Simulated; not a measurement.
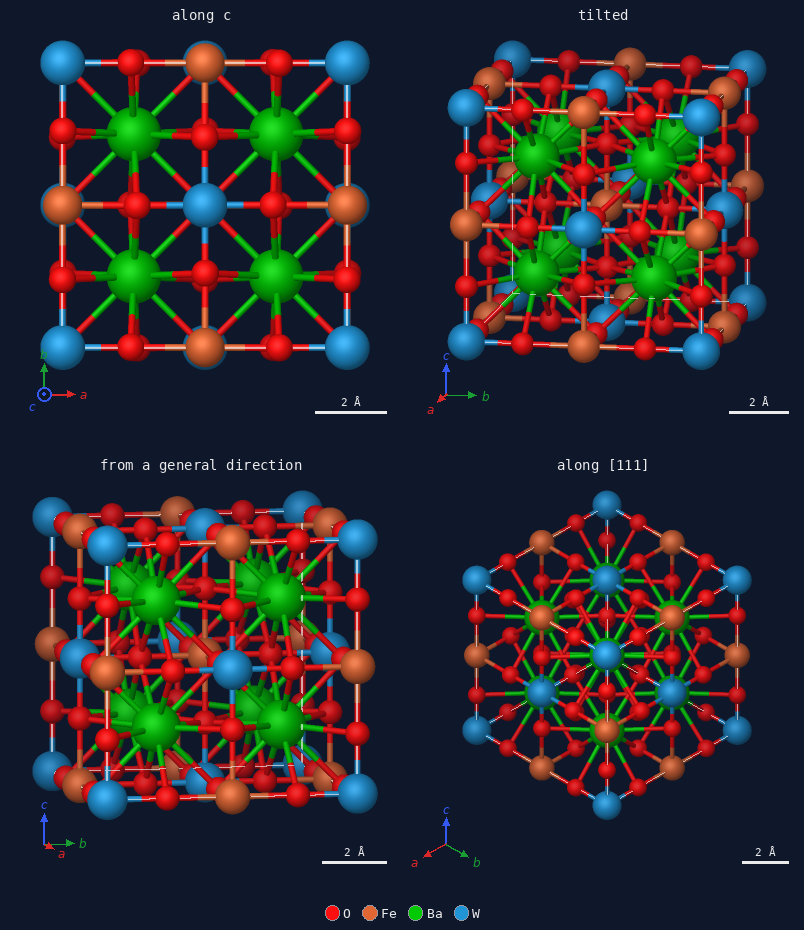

Ball-and-stick model, viewed along the c axis, slightly off an axis, from a general direction and along [111]. Lines trace the edges of the drawn cell (a repeat of the simulation cell).

Edges and angles: a = 8.12 Å, b = 8.12 Å, c = 8.11 Å, α = 90.00°, β = 90.00°, γ = 90.00°.

Bonds shown: Ba–O up to 3.61 Å, Fe–O up to 2.57 Å, O–W up to 2.45 Å (cut-off distances).

The composition is Ba₂FeWO₆.

### Which atoms are bonded to O?

Four Ba, one Fe and one W in a distorted octahedral arrangement (about 2.9 Å to Ba, 2.1 Å to Fe, 1.9 Å to W).

### Describe the environment of the Ba atoms.

Twelve O in a cuboctahedral arrangement at about 2.9 Å.

### Describe the connectivity.

The bonds build a three-dimensional framework.

### What structure would it have without the distortion?

Strictly the space group is I4/m (No. 87, within 0.01 Å). It is a distorted form of a face-centred cubic structure, space group Fm-3m (No. 225) within 0.25 Å: double perovskite (elpasolite, K₂NaAlF₆ type).

Starting structure: a structure as deposited in the Crystallography Open Database. Earlier steps of the study may have refined or changed the cell and positions. An electronic-structure calculation with the program was run on it.

At this level of theory the cell isn't at rest (force components up to 0.9 eV/Å), so its distances can differ from those at equilibrium, the more so the softer the solid.

The PBE single point behind this (10 atoms in its input) took 23 s of wall time on one thread of Arm Neoverse V2, with a peak memory of 0.53 GiB. The command was `dft run input.yaml --threads 1 --pin off --max-ram 2560MiB --backend cpu --events-out ev --progress --plain --runs-dir out`. The host was shared, and the program was a development build.
